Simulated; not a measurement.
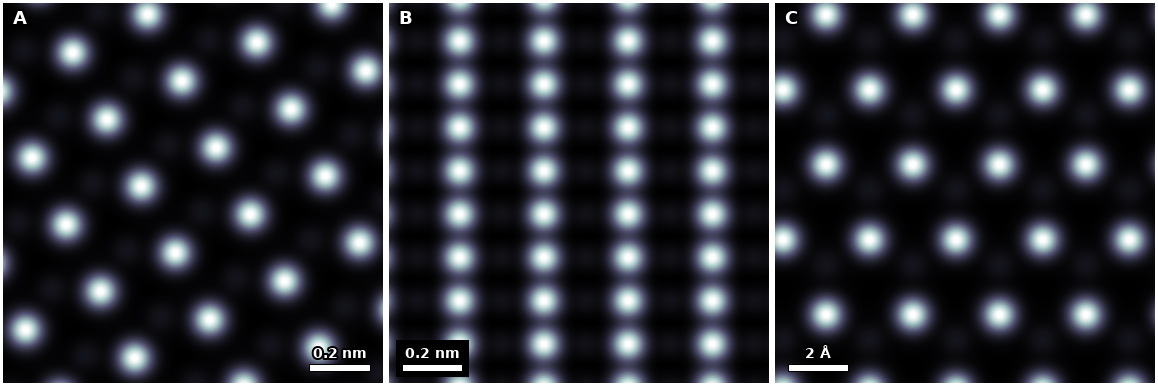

Three views of NbN (P-6m2, No. 187) along different zone axes. Simulation: incoherent imaging, intensity Z^1.7 per atom, probe width 0.82 Å, thin sample. The probe carries 15 % of its weight in a tail 2.5 times as wide. The display is stretched by a gamma of 0.8; percentages refer to the linear signal. Structure used: the end point of a relaxation with DFT, PAW plane waves, pbe, spin-orbit.

```cif
data_structure
_symmetry_space_group_name_H-M 'P-6m2'
_symmetry_Int_Tables_number 187
_cell_length_a 2.9624
_cell_length_b 2.9624
_cell_length_c 2.8817
_cell_angle_alpha 90.000
_cell_angle_beta 90.000
_cell_angle_gamma 120.000
_cell_volume 21.90
loop_
_atom_site_label
_atom_site_type_symbol
_atom_site_symmetry_multiplicity
_atom_site_Wyckoff_symbol
_atom_site_fract_x
_atom_site_fract_y
_atom_site_fract_z
_atom_site_occupancy
Nb1 Nb 1 f 0.66667 0.33333 0.50000 1
N1 N 1 a 0.00000 0.00000 0.00000 1
```

Match the panels to the zone axes [001], [100] and [210].

Answer. A is [100]: projected cell 2.57 × 2.88 Å, 90°, plane group pm. B is [210]: projected cell 1.48 × 2.88 Å, 90°, plane group p2mm. C is [001]: projected cell 2.96 × 2.96 Å, 120°, plane group p3m1.

The run behind this (2 atoms in its input) took 45 s of wall time on 2 threads of Arm Neoverse V2. The command was `dft run input.yaml --threads 2 --pin off --max-ram 3584MiB --backend cpu --events-out ev --progress --plain --runs-dir out`. The host was shared, and the program was a development build.
